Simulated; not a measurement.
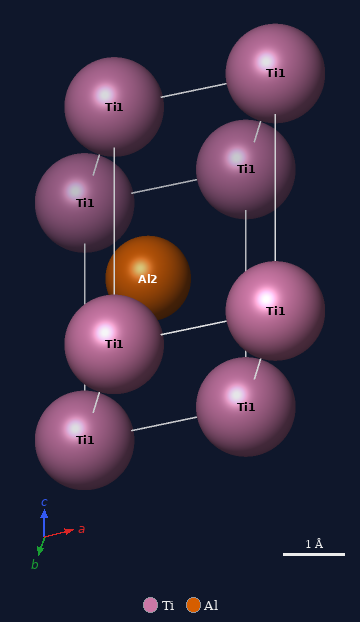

The input geometry of the first run (spheres-only view of the cell of the calculation, seen at an oblique angle; atoms are numbered from 1 in the order of the input).

## Two runs on TiAl

System: TiAl (P-6m2, 2 atoms in the cell).
Method of the first run: DFT PBE, scalar-relativistic, plane waves, PAW, no spin polarisation.

The structure derives from a Materials Project entry. Text and figures count atoms from 1; the logs count them from 0 in places.

**Input file, the first run**
```yaml
crystal:
  lattice:
    - [2.8594059342, 0.0, 0.0]
    - [-1.429702967, 2.4763181787, 0.0]
    - [0.0, 0.0, 4.8056075426]
  atoms:
    - { symbol: Ti, position: [0.0, 0.0, 0.0] }
    - { symbol: Al, position: [0.33333333, 0.66666667, 0.5] }
basis:
  ecutwfc: 420
kpoints:
  mp_grid: { grid: [18, 18, 10] }
hamiltonian:
  xc: pbe
scf:
  occupations: { method: gaussian, width: 0.1 }
output:
  forces: true
  stress: true
  eigenvalues: true
```

Launched with:
```bash
dft run input.yaml --threads 1 --pin off --max-ram 1331MiB --backend cpu --events-out ev --progress --plain --runs-dir out
```

Hardware: 1 thread of an x86-64 CPU, shared host.

**Output, shortened to warnings, some set-up lines, iterations and results (the first run)**
```
Basis set: ecut = 420 eV, 677 PW (Γ), exchange–correlation on 40×40×72 points (8 copies of the dense FFT grid, shifted against one another)
Symmetry: 12 space group operations
k-points: 222 of 3240 (time reversal used)
Initial density: superposition of atomic densities (neutral atoms: chi_scale 0, normalization atom), corrected by the library's trained network
[...]
SCF iter   1: F=—  HF=-3037.661870 eV  |F-HF|=—  |Δ(HF+E_count)|=         —  Δρ=5.87e-3  dr2=2.63e-2  ethr=1.77e-3  ⟨swp⟩=5.0  Hψ=13653  notcnv=0
SCF iter   2: F=—  HF=-3037.660170 eV  |F-HF|=—  |Δ(HF+E_count)|=   1.70e-3  Δρ=4.51e-3  dr2=1.75e-2  ethr=1.75e-4  ⟨swp⟩=1.0  Hψ=4440  notcnv=0
SCF iter   3: F=—  HF=-3037.657518 eV  |F-HF|=—  |Δ(HF+E_count)|=   2.65e-3  Δρ=9.68e-4  dr2=5.80e-4  ethr=1.16e-4  ⟨swp⟩=2.0  Hψ=2997  notcnv=0
SCF iter   4: F=—  HF=-3037.657406 eV  |F-HF|=—  |Δ(HF+E_count)|=   1.13e-4  Δρ=2.53e-4  dr2=2.29e-5  ethr=3.86e-6  ⟨swp⟩=2.2  Hψ=3519  notcnv=0
SCF iter   5: F=—  HF=-3037.657406 eV  |F-HF|=—  |Δ(HF+E_count)|=   5.81e-7  Δρ=6.28e-5  dr2=5.68e-7  ethr=1.52e-7  ⟨swp⟩=2.5  Hψ=3836  notcnv=0
SCF iter   6: F=-3037.657407 eV  HF=-3037.657407 eV  |F-HF|=4.49e-9  |Δ(HF+E_count)|=   4.91e-7  Δρ=9.64e-6  dr2=1.64e-8  ethr=6.67e-10  ⟨swp⟩=5.6  Hψ=11477  notcnv=0
SCF 1 converged in 6 iterations: F = -3037.657407 eV  dr2 = 1.64e-8
SCF converged after 6 iterations
Free energy (F): -3037.657407 eV
Harris-Foulkes:  -3037.657407 eV  (|F-HF|=4.49e-9)
Internal energy: -3037.645712 eV  (E = F + TS)
E sigma→0 (E₀):  -3037.651559 eV
Entropy (-TS):   -0.011694 eV (-5.847 meV/atom)
Fermi energy:    10.209740 eV
--- Per-component energies (eV) ---
  E_band       = -173.668166
  E_kinetic    = 294.668428
  E_local      = -1182.127574  (includes V_loc(G=0)·N_el)
  E_nonlocal   = 18.546367
  E_hartree    = 510.297533
  E_xc         = -137.098329
  E_vxc        = -150.757682  (∫ρ·V_xc dr)
  E_paw        = -1515.026465  (= ΣΔE_a)
  E_vpaw       = -174.596241  (= ΣTr[D̂ρ^β])
  E_aug_tail   = 0.000120  (compensation charges beyond the density's cutoff)
  E_ewald      = -1026.905792
  E_smearing   = -0.011694  (= −TS)
  E_closure    = -0.000000  (closes the sum)
  Σ components = -3037.657407   (vs F -3037.657407, Δ=0.00e0)
--- Forces (eV/Å), atoms counted from 1 ---
  atom   1  Ti     0.00000000    -0.00000000     0.00000000
  atom   2  Al     0.00000000     0.00000000    -0.00000000
  max |Σ_I F_I| component: 4.74e-17 eV/Å
--- Stress (GPa, compression-positive) ---
       -0.203851      -0.000000       0.000000
        0.000000      -0.203851      -0.000000
        0.000000      -0.000000      -6.113311
  P = ⅓ Tr σ = -2.1737 GPa (-21.737 kbar)
```

The second run used a changed input.

**The two runs side by side**

```tsv
quantity	the first run	the second run
outcome	converged	converged
free energy per atom (eV)	−1518.8287	−1518.8522
energy per atom, smearing taken to zero (eV)	−1518.8258	−1518.8497
gap on the mesh (eV)	0.00	0.00
pressure (GPa)	−2.17	−1.97
largest force (eV/Å)	0.000	0.000
SCF iterations	6	9
irreducible k-points	222	222
plane waves at Γ	677	677
wall time (shared host)	11 s	27 s
```

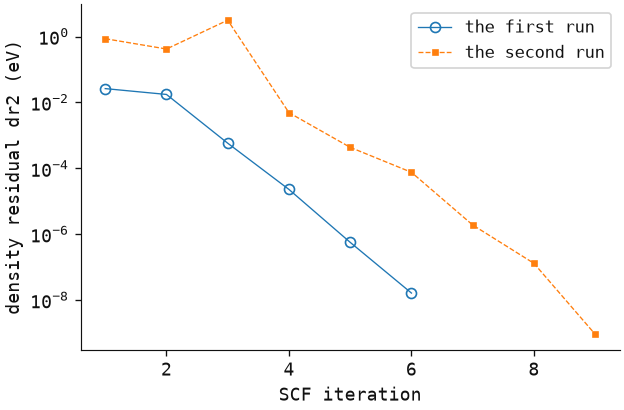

Convergence of the two runs: density residual dr2 against the SCF iteration. The first run takes 6 iterations in all, and the second run takes 9.

What was changed in the input?

The change (lines with − go, lines with + come):
```diff
+  hubbard: { sites: [{ species: Ti, l: d, u_eff: 3.0 }], double_counting: amf }
```

The total energies belong to different models, so their difference says nothing on which is more stable or more accurate. The pressure goes from −2.17 to −1.97 GPa. The SCF takes 9 iterations against 6. The two runs start from different initial densities, which also moves the count.

**Output, shortened to warnings, some set-up lines, iterations and results (the second run)**
```
Basis set: ecut = 420 eV, 677 PW (Γ), exchange–correlation on 40×40×72 points (8 copies of the dense FFT grid, shifted against one another)
Symmetry: 12 space group operations
k-points: 222 of 3240 (time reversal used)
Initial density: superposition of atomic densities (chi_scale 0.1, normalization cell, long waves of neutral atoms under a Hubbard term (reshape's long-wave potential 0.00 eV rms, cloud 2.81 Å wide))
[...]
SCF iter   1: F=—  HF=-3037.940890 eV  |F-HF|=—  |Δ(HF+E_count)|=         —  Δρ=3.90e-2  dr2=8.61e-1  ethr=3.10e-3  ⟨swp⟩=5.0  Hψ=13632  notcnv=0
SCF iter   2: F=—  HF=-3037.800067 eV  |F-HF|=—  |Δ(HF+E_count)|=   1.41e-1  Δρ=2.22e-2  dr2=4.19e-1  ethr=3.10e-3  ⟨swp⟩=2.0  Hψ=5337  notcnv=0  defer=50
SCF iter   3: F=—  HF=-3038.214869 eV  |F-HF|=—  |Δ(HF+E_count)|=   4.15e-1  Δρ=5.82e-2  dr2=3.14e0  ethr=2.79e-3  ⟨swp⟩=3.0  Hψ=5501  notcnv=0  defer=50  recentre
SCF iter   4: F=—  HF=-3037.701072 eV  |F-HF|=—  |Δ(HF+E_count)|=   5.14e-1  Δρ=4.82e-3  dr2=4.90e-3  ethr=2.79e-3  ⟨swp⟩=2.8  Hψ=6426  notcnv=0  defer=68
SCF iter   5: F=—  HF=-3037.703816 eV  |F-HF|=—  |Δ(HF+E_count)|=   2.74e-3  Δρ=1.33e-3  dr2=4.34e-4  ethr=3.27e-5  ⟨swp⟩=2.9  Hψ=6155  notcnv=0  defer=57
SCF iter   6: F=—  HF=-3037.704400 eV  |F-HF|=—  |Δ(HF+E_count)|=   5.84e-4  Δρ=4.89e-4  dr2=7.59e-5  ethr=2.89e-6  ⟨swp⟩=2.0  Hψ=4272  notcnv=0  defer=57
SCF iter   7: F=—  HF=-3037.704467 eV  |F-HF|=—  |Δ(HF+E_count)|=   6.68e-5  Δρ=6.77e-5  dr2=1.91e-6  ethr=5.06e-7  ⟨swp⟩=2.0  Hψ=4251  notcnv=0  defer=57
SCF iter   8: F=—  HF=-3037.704467 eV  |F-HF|=—  |Δ(HF+E_count)|=   3.11e-7  Δρ=1.98e-5  dr2=1.31e-7  ethr=1.27e-8  ⟨swp⟩=2.0  Hψ=4267  notcnv=0  defer=57
SCF iter   9: F=-3037.704467 eV  HF=-3037.704467 eV  |F-HF|=6.18e-11  |Δ(HF+E_count)|=   3.54e-8  Δρ=2.33e-6  dr2=9.23e-10  ethr=6.67e-10  ⟨swp⟩=5.8  Hψ=11465  notcnv=0
SCF 1 converged in 9 iterations: F = -3037.704467 eV  dr2 = 9.23e-10
SCF converged after 9 iterations
Free energy (F): -3037.704467 eV
Harris-Foulkes:  -3037.704467 eV  (|F-HF|=6.18e-11)
Internal energy: -3037.694187 eV  (E = F + TS)
E sigma→0 (E₀):  -3037.699327 eV
Entropy (-TS):   -0.010280 eV (-5.140 meV/atom)
Fermi energy:    10.153991 eV
--- Per-component energies (eV) ---
  E_band       = -173.343042
  E_kinetic    = 294.773342
  E_local      = -1182.724054  (includes V_loc(G=0)·N_el)
  E_nonlocal   = 18.656412
  E_hartree    = 510.767454
  E_xc         = -137.105234
  E_vxc        = -150.765057  (∫ρ·V_xc dr)
  E_hubbard    = -0.066950  (on-site DFT+U / exact-exchange correction)
  E_vhub       = -0.133891  (the Hubbard potential's part of the band-sum identity)
  E_paw        = -1515.089484  (= ΣΔE_a)
  E_vpaw       = -174.684956  (= ΣTr[D̂ρ^β])
  E_aug_tail   = 0.000120  (compensation charges beyond the density's cutoff)
  E_ewald      = -1026.905792
  E_smearing   = -0.010280  (= −TS)
  E_closure    = -0.000000  (closes the sum)
  Σ components = -3037.704467   (vs F -3037.704467, Δ=0.00e0)
DFT+U double counting: amf (around mean field; hamiltonian.hubbard.double_counting)
--- Forces (eV/Å), atoms counted from 1 ---
  atom   1  Ti    -0.00000000    -0.00000000     0.00000000
  atom   2  Al     0.00000000    -0.00000000    -0.00000000
  max |Σ_I F_I| component: 6.59e-17 eV/Å
--- Stress (GPa, compression-positive) ---
       -0.129458      -0.000000       0.000000
       -0.000000      -0.129458      -0.000000
        0.000000      -0.000000      -5.651193
  P = ⅓ Tr σ = -1.9700 GPa (-19.700 kbar)
Occupation matrices written to [file]
```
